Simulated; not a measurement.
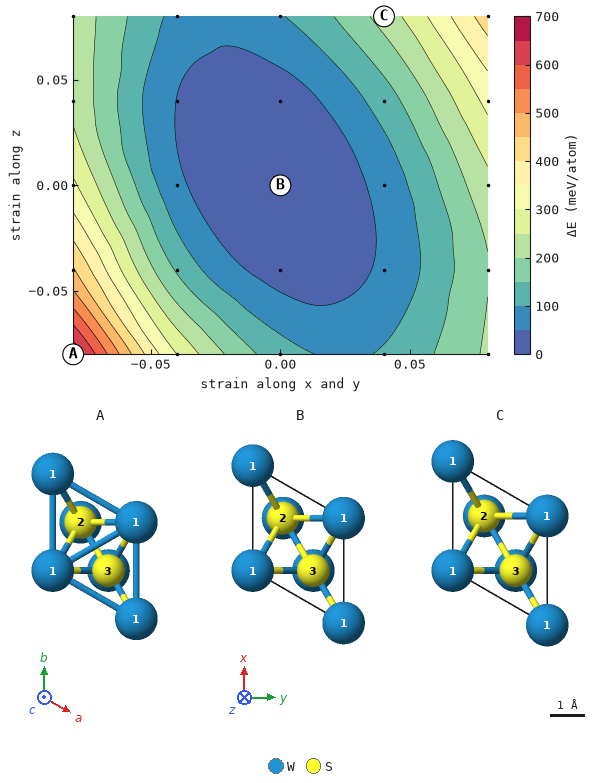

Crystalline WS$_{2}$ (R3m): the cell is strained equally along x and y and separately along z, with the atoms kept at their fractional coordinates. x, y and z are the Cartesian axes of the input. The map is interpolated between the computed points (dots). The lettered frames are marked on it. Style: ball-and-stick. Shown: the conventional cell (3 times the calculation's cell), along the c axis. Lengths and directions refer to the drawn axes.

All numbers below come from an electronic-structure code, DFT PBEsol, scalar-relativistic, plane waves, PAW. Set-up: plane-wave cutoff 420 eV; k-point mesh 12 × 12 × 12; occupations gaussian; smearing width 0.05 eV; no spin polarisation. Energies (free energies at the smearing named) are counted from the cell as listed in its source, which wasn't relaxed.

### Where is the lowest point of the map, and what else does it tell?

In pairs of (strain along x and y; strain along z): the lowest computed point lies at (0.000, 0.000) (0 meV/atom), the highest at (−0.080, −0.080) (689 meV/atom). The valley is tilted: raising the in-plane strain is made harder by raising the strain along z. Over the ranges scanned the energy rises more along the first axis, the in-plane strain. The pressure runs from −23.6 GPa at (0.080, 0.080) to 70.9 GPa at (−0.080, −0.080). The band gap on the mesh, 0.97 eV in the reference, closes at 4 of the 25 computed points. The frames lie at A (−0.080, −0.080): 689 meV/atom, B (0.000, 0.000): 0 meV/atom, C (0.040, 0.080): 221 meV/atom.

Timing: 25 of the runs behind this (PBEsol single point; inputs of 3 atoms) needed 19 to 41 s of wall time each (median 29 s), on one thread of Arm Neoverse V2 or Intel Xeon at 2.5 GHz (Skylake/Cascade Lake). Launch command: `dft run input.yaml --threads 1 --pin off --max-ram 2560MiB --backend cpu --events-out ev --progress --plain --runs-dir out`. The hosts were shared, so the times are rough. The program was a development build.
